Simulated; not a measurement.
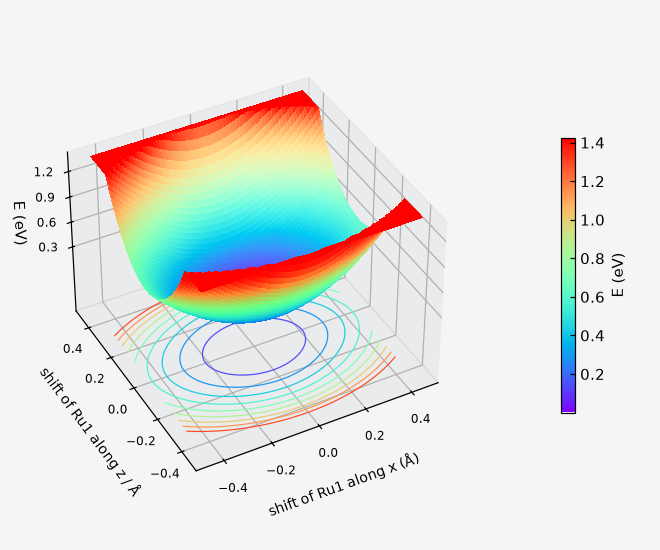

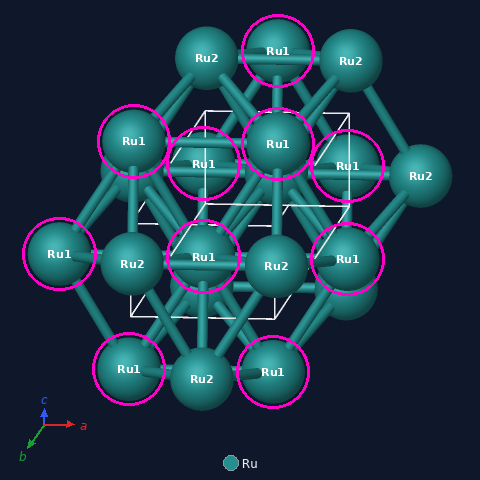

Energy landscape of Ru (P6_3/mmc, No. 194; 2 atoms in the cell). Atom Ru1 is moved over a plane while all other atoms and the cell stay fixed (its periodic images move with it) (x along [1 0 0], y along [1 2 0], z along [0 0 1] of the conventional cell). The first coordinate is: shift of Ru1 along x; the second: shift of Ru1 along z. The scan uses a 5 × 5 grid; 9 points were computed and 16 follow by symmetry. Points are written as (first, second). All energies are given in eV per cell relative to the lowest grid point. Level of theory: DFT PBE, scalar-relativistic, plane waves, PAW. Settings: cutoff 420 eV, k-mesh 24×24×14 in the order of the run's cell vectors, gaussian smearing 0.15 eV, no spin polarisation.

Drawn: a relief with its contours projected below, any walls above the top of the colour scale cut off. Between grid points the surface is interpolated. The second picture is the structure at the lowest point

> Where are the wells?

The lowest grid point is at (0.000 Å, 0.000 Å). No other kind of well shows on this grid. The highest grid point, (−0.450 Å, −0.450 Å), lies 2.42 eV above the lowest. Fitted over the points near the minimum, the curvatures are about 7.1 and 11 eV/Å² along the soft and the stiff direction.

The values on the grid:

| shift of Ru1 along z ↓, shift of Ru1 along x → | −0.450 | −0.225 | 0.000 | 0.225 | 0.450 |
| --- | --- | --- | --- | --- | --- |
| 0.450 | 2.42 | 1.75 | 1.53 | 1.75 | 2.42 |
| 0.225 | 1.00 | 0.49 | 0.32 | 0.49 | 1.00 |
| 0.000 | 0.63 | 0.17 | 0.00 | 0.17 | 0.63 |
| −0.225 | 1.00 | 0.49 | 0.32 | 0.49 | 1.00 |
| −0.450 | 2.42 | 1.75 | 1.53 | 1.75 | 2.42 |
